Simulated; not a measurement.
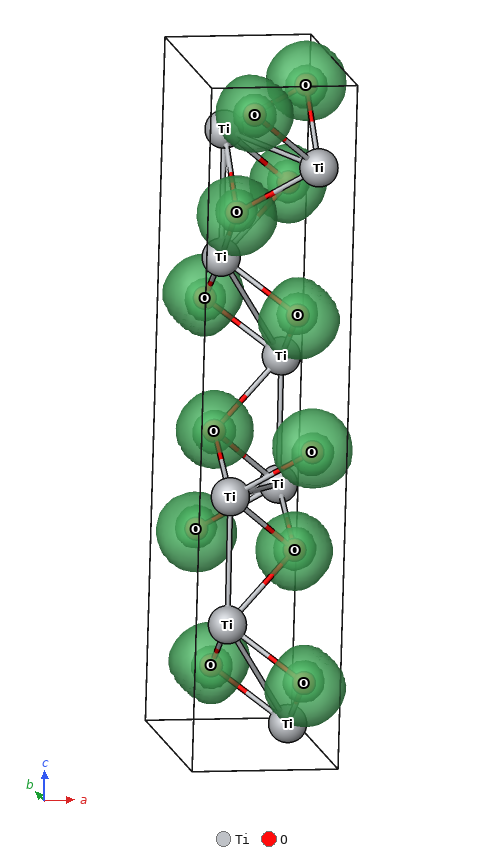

*Ti$_{2}$O$_{3}$. Isosurface of the ELF at 0.75 (green), seen slightly off an axis. Core shells and regions of very low density are left out. Sticks mark near contacts.*

Space group P1; a cell that goes back to a database of computed crystals (as listed there, or changed since), not necessarily the ambient phase; not relaxed (largest force 1.2 eV/Å); computed without spin polarisation.

The calculation used DFT PBEsol, scalar-relativistic, plane waves, PAW.

Input

```
crystal:
  lattice:
    - [-5.0606448874, 0.0, 0.0074576469]
    - [0.0, -2.9532442752, 0.0]
    - [2.1493210443, -0.2953244275, 14.3305133054]
  atoms:
    - { symbol: Ti, position: [0.1713567914, 0.7298894944, 0.2011050564] }
    - { symbol: Ti, position: [0.6713567914, 0.6798894944, 0.7011050564] }
    - { symbol: Ti, position: [0.7423904927, 0.661701705, 0.8829829503] }
    - { symbol: Ti, position: [0.2423904927, 0.711701705, 0.3829829503] }
    - { symbol: Ti, position: [0.7576095073, 0.213898295, 0.3610170497] }
    - { symbol: Ti, position: [0.2576095073, 0.163898295, 0.8610170497] }
    - { symbol: Ti, position: [0.3286432086, 0.2457105056, 0.0428949436] }
    - { symbol: Ti, position: [0.8286432086, 0.1957105056, 0.5428949436] }
    - { symbol: O, position: [0.363493615, 0.2205716634, 0.2942833664] }
    - { symbol: O, position: [0.863493615, 0.1705716634, 0.7942833664] }
    - { symbol: O, position: [0.0375151766, 0.2375916897, 0.1240831033] }
    - { symbol: O, position: [0.5375151766, 0.1875916897, 0.6240831033] }
    - { symbol: O, position: [0.9002478743, 0.7213061486, 0.286938514] }
    - { symbol: O, position: [0.4002478743, 0.6713061486, 0.786938514] }
    - { symbol: O, position: [0.5997521257, 0.1542938514, 0.957061486] }
    - { symbol: O, position: [0.0997521257, 0.2042938514, 0.457061486] }
    - { symbol: O, position: [0.4624848234, 0.7380083103, 0.1199168967] }
    - { symbol: O, position: [0.9624848234, 0.6880083103, 0.6199168967] }
    - { symbol: O, position: [0.136506385, 0.6550283366, 0.9497166336] }
    - { symbol: O, position: [0.636506385, 0.7050283366, 0.4497166336] }
basis:
  ecutwfc: 420
kpoints:
  mp_grid: { grid: [7, 11, 3] }
hamiltonian:
  xc: pbesol
scf:
  occupations: { method: gaussian, width: 0.03 }
output:
  forces: true
  stress: true
  eigenvalues: true
  write_density: true
  write_potential: true
  elf: true
  volumetric_format: npy
```

Run with:

```sh
dft run input.yaml --threads 2 --pin off --max-ram 5120MiB --backend cpu --events-out ev --progress --plain --runs-dir out
```

Below, planes, directions and counts refer to the conventional cell (a = 2.95 Å, b = 5.06 Å, c = 14.49 Å, α = 98.44°, β = 91.17°, γ = 90.00°).

> Describe the localisation domains.

The ELF exceeds this value in twelve regions wrapped around O (the valence shell of each), counted in one cell of 20 atoms. Any copies at cell faces, edges or corners count once.

Values along some short contacts:
Ti–O (1.91 Å): the ELF peaks at about 0.80 in the valence shell of O, 0.6 Å from its nucleus, and is about 0.20 at the midpoint (no localised pair shows between them). Ti–Ti (2.61 Å): the ELF is about 0.30 at the midpoint.

Cost: the PBEsol single point behind this (20 atoms in its input) took 67 s (wall time) on 2 threads of AMD EPYC 9R45 (Zen 5), with a peak memory of 1.9 GiB. The host was shared, and the program was a development build.
